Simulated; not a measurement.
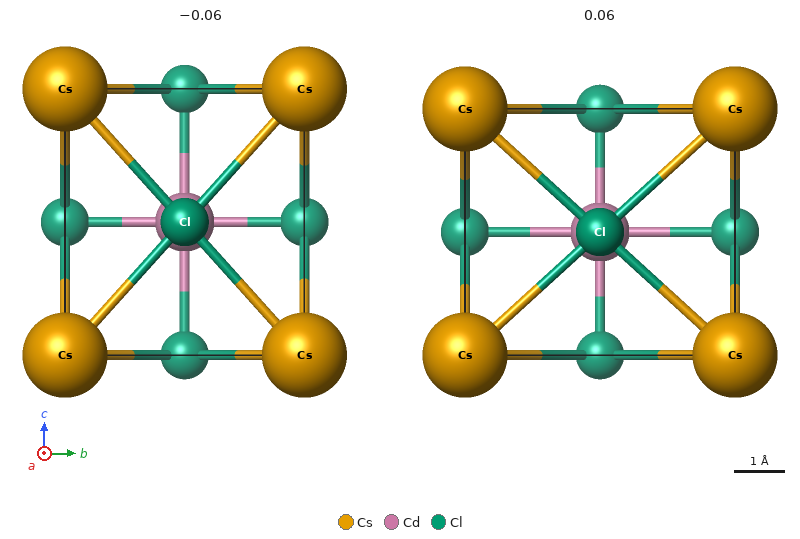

A crystal of CsCdCl₃ (set up in Pm-3m), under biaxial strain in the a–b plane (c relaxed, atoms fixed by symmetry), with energies (extrapolated to zero smearing) counted from the relaxed crystal, which is the row at zero. The picture shows the first and the last member. The picture is a ball-and-stick view of the cell of the calculation, seen along the a axis.

Computed with an electronic-structure code: DFT LDA, scalar-relativistic, plane waves, PAW. (plane-wave cutoff 420 eV; k-point mesh 6 × 6 × 6; occupations gaussian; smearing width 0.02 eV; no spin polarisation; force threshold 0.008 eV/Å)

| strain | energy (meV/atom) | a (Å) | c (Å) | band gap (eV) |
| --- | --- | --- | --- | --- |
| −0.06 | 67.34 | 4.805 | 5.343 | 1.39 |
| −0.04 | 27.47 | 4.908 | 5.261 | 1.47 |
| −0.02 | 6.37 | 5.010 | 5.184 | 1.54 |
| 0.0 | 0.00 | 5.112 | 5.112 | 1.59 |
| 0.02 | ? | ? | ? | ? |
| 0.04 | 19.58 | 5.317 | 4.993 | 1.41 |
| 0.06 | 41.20 | 5.419 | 4.943 | 1.35 |

Question: Estimate the missing row from the others, and compare with the calculation.

Answer: A parabola through three neighbouring rows (0.0, 0.04, 0.06) gives, with Lagrange weights, (0.3333)(0.00) + (1.0000)(19.58) + (−0.3333)(41.20) = 5.85 meV/atom. The calculation gives 5.22 meV/atom (a = 5.214 Å, c = 5.051 Å). The estimate is 0.63 meV/atom too high. For the gap a parabola through the rows 0.0, 0.04, 0.06 gives 1.49 eV, and the calculation 1.49 eV (semilocal gaps, lower than measured ones as a rule). From the first member to the last: Cl–Cs 3.398 → 3.832 Å, Cd–Cl 2.403 → 2.709 Å, Cd–Cl 2.672 → 2.471 Å.

The whole series:

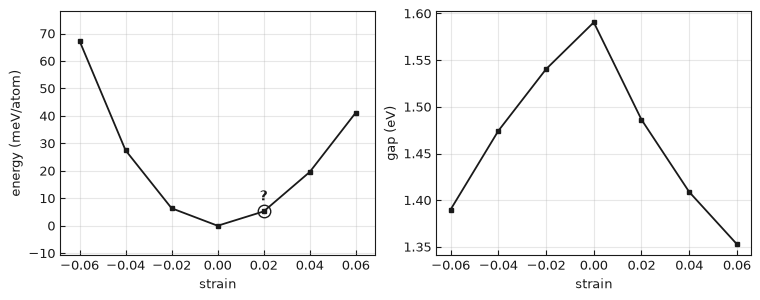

Whether another phase lies lower wasn't checked.

Wall time of the runs with 5 atoms in the input, where recorded: LDA single point, 4.8 s; LDA cell relaxation (6 runs), 24 to 40 s each. They ran on one thread of Arm Neoverse V1. Launch command: `dft run input.yaml --threads 1 --pin off --max-ram 2560MiB --backend cpu --events-out ev --progress --plain --runs-dir out`. Each time covers all that its run computed. The hosts were shared with other jobs. The program was a development build.
